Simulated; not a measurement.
# Energy of MoS$_{2}$ along a shift of atoms along one path

System: MoS$_{2}$ (6 atoms in the cell).
Method: DFT PBE+D3(BJ), scalar-relativistic, plane waves, PAW, PAW set soft_1, no spin polarisation.

The 7 runs differ only in the geometry, by a shift of atoms along one path in a fixed cell. The shift s is measured from run 4: S6 moves along the Cartesian direction (0.00, 0.00, 1.00), and S3, S4 and S5 with it in fixed proportion. The structure derives from an entry of the Crystallography Open Database.

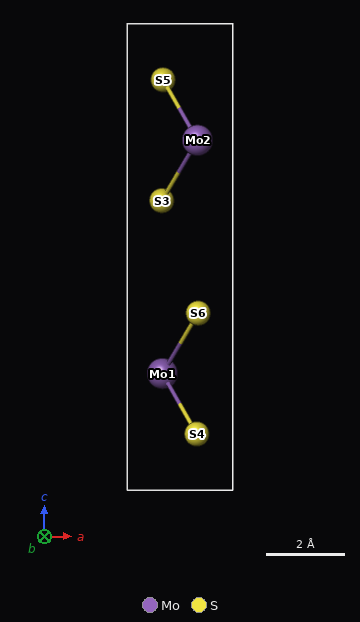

Figure 1. The structure of run 4 (ball-and-stick view of the cell of the calculation, along the b axis; atoms are numbered from 1 in the order of the input). An atom can appear more than once, as a periodic image.

### Input of run 4
```yaml
crystal:
  lattice:
    - [3.1493579417, 0.0, 0.0]
    - [-1.5746789709, 2.7274239831, 0.0]
    - [0.0, 0.0, 12.0917670417]
  atoms:
    - { symbol: Mo, position: [0.3333333333, 0.6666666667, 0.25] }
    - { symbol: Mo, position: [0.6666666667, 0.3333333333, 0.75] }
    - { symbol: S, position: [0.3266787024, 0.6533574048, 0.6204968003] }
    - { symbol: S, position: [0.6600120357, 0.3200240715, 0.1204968003] }
    - { symbol: S, position: [0.3399879643, 0.6799759285, 0.8795031997] }
    - { symbol: S, position: [0.6733212976, 0.3466425952, 0.3795031997] }
basis:
  ecutwfc: 420
kpoints:
  mp_grid: { grid: [12, 12, 4] }
hamiltonian:
  xc: pbe
  pseudopotentials: { kind: paw, paw: { folder: soft_1 } }
  dispersion: d3bj
scf:
  occupations: { method: gaussian, width: 0.05 }
output:
  forces: true
  stress: true
  eigenvalues: true
```

Command:
```bash
dft run input.yaml --threads 2 --pin off --max-ram 4096MiB --backend cpu --events-out ev --progress --plain --runs-dir out
```

Run 5 differs from it as follows:
```diff
-    - { symbol: S, position: [0.3266787024, 0.6533574048, 0.6204968003] }
-    - { symbol: S, position: [0.6600120357, 0.3200240715, 0.1204968003] }
-    - { symbol: S, position: [0.3399879643, 0.6799759285, 0.8795031997] }
-    - { symbol: S, position: [0.6733212976, 0.3466425952, 0.3795031997] }
+    - { symbol: S, position: [0.3266787024, 0.6533574048, 0.6188427823] }
+    - { symbol: S, position: [0.6600120357, 0.3200240715, 0.1188427823] }
+    - { symbol: S, position: [0.3399879643, 0.6799759285, 0.8811572177] }
+    - { symbol: S, position: [0.6733212976, 0.3466425952, 0.3811572177] }
```

### Results, with one run withheld

| run | shift s of S6 (Å) | free energy per atom, from the lowest run given (meV) | pressure (GPa) | gap on the mesh (eV) | force along the path (eV/Å) |
| --- | --- | --- | --- | --- | --- |
| 1 | −0.0600 | 25.63 | 6.50 | 0.69 | 5.193 |
| 2 | −0.0400 | 11.34 | 4.26 | 0.82 | 3.398 |
| 3 | −0.0200 | 2.88 | 2.12 | 0.80 | 1.687 |
| 4 | 0.0000 | 0.00 | 0.08 | 0.78 | 0.056 |
| 5 | 0.0200 | ? | ? | ? | ? |
| 6 | 0.0400 | 9.90 | −3.71 | 0.74 | −2.975 |
| 7 | 0.0600 | 22.17 | −5.46 | 0.72 | −4.381 |

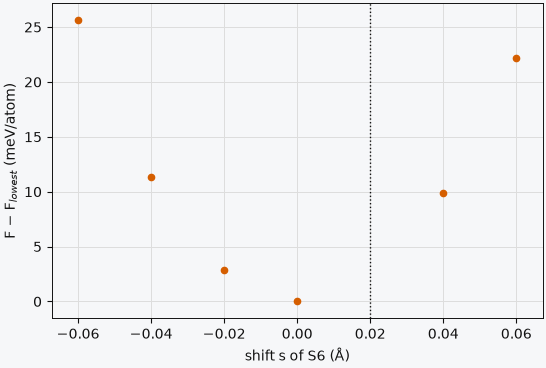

Figure 2. Free energy per atom of the runs given; the dotted line marks run 5.

Estimate the energy of run 5 from the others.

A cubic polynomial in the coordinate, fitted to the 6 runs given, misses them by under 0.01 meV per atom. With x = s + 0.0033, it reads F = 0.10046 − 53.287 x + 6693.3 x² − 5430.3 x³ (meV per atom). At run 5 it gives 2.42 meV per atom, and the run itself gives 2.42. The slope of the fit gives a force −dF/ds of −1.499 eV/Å along the path (summed over the atoms that move), and the printed forces give −1.497 eV/Å. The fit has its minimum at s = 0.0007 Å. The gap on the mesh lies between 0.69 eV (run 1) and 0.82 eV (run 2); run 5 has 0.76 eV. These are gaps of this functional on this mesh, which can miss the band edges; they aren't the measured gap.

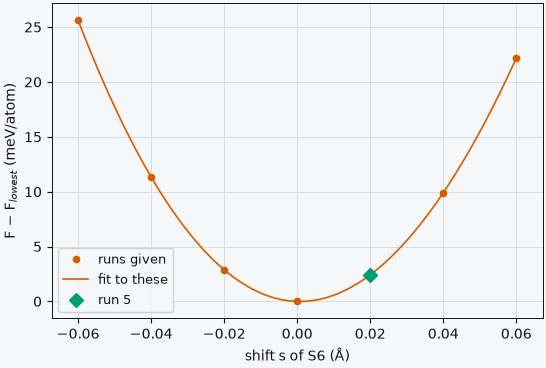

Figure 3. The fit and the withheld run.

### Output, shortened to warnings, some set-up lines, iterations and results (run 5)
```
Basis set: ecut = 420 eV, 2009 PW (Γ), exchange–correlation on 48×48×162 points (8 copies of the dense FFT grid, shifted against one another)
Symmetry: 4 space group operations
k-points: 164 of 576
Initial density: superposition of atomic densities (chi_scale 0.1, normalization cell, long waves kept (reshape's long-wave potential 0.07 eV rms))
[...]
SCF iter   1: F=—  HF=-13529.648223 eV  |F-HF|=—  |Δ(HF+E_count)|=         —  Δρ=6.10e-2  dr2=4.91e0  ethr=3.10e-3  ⟨swp⟩=8.7  Hψ=27630  notcnv=0
SCF iter   2: F=—  HF=-13528.499912 eV  |F-HF|=—  |Δ(HF+E_count)|=    1.15e0  Δρ=3.17e-2  dr2=1.32e0  ethr=3.10e-3  ⟨swp⟩=2.3  Hψ=9730  notcnv=0  defer=247
SCF iter   3: F=—  HF=-13528.127348 eV  |F-HF|=—  |Δ(HF+E_count)|=   3.73e-1  Δρ=5.52e-3  dr2=4.25e-2  ethr=2.53e-3  ⟨swp⟩=2.3  Hψ=8393  notcnv=0  defer=247
SCF iter   4: F=—  HF=-13528.126263 eV  |F-HF|=—  |Δ(HF+E_count)|=   1.09e-3  Δρ=1.44e-3  dr2=3.48e-3  ethr=8.18e-5  ⟨swp⟩=2.1  Hψ=8213  notcnv=0  defer=247
SCF iter   5: F=—  HF=-13528.127666 eV  |F-HF|=—  |Δ(HF+E_count)|=   1.40e-3  Δρ=5.99e-4  dr2=4.93e-4  ethr=6.69e-6  ⟨swp⟩=2.7  Hψ=10461  notcnv=0  defer=247
SCF iter   6: F=—  HF=-13528.127777 eV  |F-HF|=—  |Δ(HF+E_count)|=   1.10e-4  Δρ=9.11e-5  dr2=1.16e-5  ethr=9.48e-7  ⟨swp⟩=2.6  Hψ=9578  notcnv=0  defer=247
SCF iter   7: F=—  HF=-13528.127793 eV  |F-HF|=—  |Δ(HF+E_count)|=   1.62e-5  Δρ=2.39e-5  dr2=6.06e-7  ethr=2.23e-8  ⟨swp⟩=2.0  Hψ=7999  notcnv=0  defer=247
SCF iter   8: F=-13528.127795 eV  HF=-13528.127795 eV  |F-HF|=2.81e-8  |Δ(HF+E_count)|=   2.00e-6  Δρ=4.11e-6  dr2=1.63e-8  ethr=1.92e-10  ⟨swp⟩=13.1  Hψ=28937  notcnv=0
SCF 1 converged in 8 iterations: F = -13528.127795 eV  dr2 = 1.63e-8
SCF converged after 8 iterations
Free energy (F): -13528.127795 eV
Harris-Foulkes:  -13528.127795 eV  (|F-HF|=2.81e-8)
Internal energy: -13528.127795 eV  (E = F + TS)
E sigma→0 (E₀):  -13528.127795 eV
Fermi energy:    11.796796 eV
--- Per-component energies (eV) ---
  E_band       = -285.550490
  E_kinetic    = 1268.613982
  E_local      = -3697.781314  (includes V_loc(G=0)·N_el)
  E_nonlocal   = 433.813858
  E_hartree    = 1419.314044
  E_xc         = -709.134707
  E_vxc        = -771.859413  (∫ρ·V_xc dr)
  E_paw        = -8857.162868  (= ΣΔE_a)
  E_vpaw       = -356.963538  (= ΣTr[D̂ρ^β])
  E_aug_tail   = 0.000092  (compensation charges beyond the density's cutoff)
  E_ewald      = -3383.165158
  E_disp       = -2.625723  (pairwise vdW)
  E_smearing   = -0.000000  (= −TS)
  E_closure    = -0.000000  (closes the sum)
  Σ components = -13528.127795   (vs F -13528.127795, Δ=0.00e0)
--- Forces (eV/Å), atoms counted from 1 ---
  atom   1  Mo     0.00000000    -0.01806368     0.00079329
  atom   2  Mo    -0.00000000     0.01806368    -0.00079329
  atom   3  S     -0.00000000     0.32005564     0.37459214
  atom   4  S     -0.00000000     0.33919515     0.37384442
  atom   5  S      0.00000000    -0.33919515    -0.37384442
  atom   6  S      0.00000000    -0.32005564    -0.37459214
  max |Σ_I F_I| component: 1.11e-16 eV/Å
--- Stress (GPa, compression-positive) ---
       -1.161793       0.000000       0.000000
        0.000000      -1.164117      -3.015049
        0.000000      -3.015049      -3.271157
  P = ⅓ Tr σ = -1.8657 GPa (-18.657 kbar)
```

Time and hardware: 7 timed runs behind this (PBE+D3(BJ) single point; inputs of 6 atoms) took 31 to 33 s of wall time each (median 31 s), on 2 threads of Arm Neoverse N1. The hosts were shared with other jobs. The program was a development build.
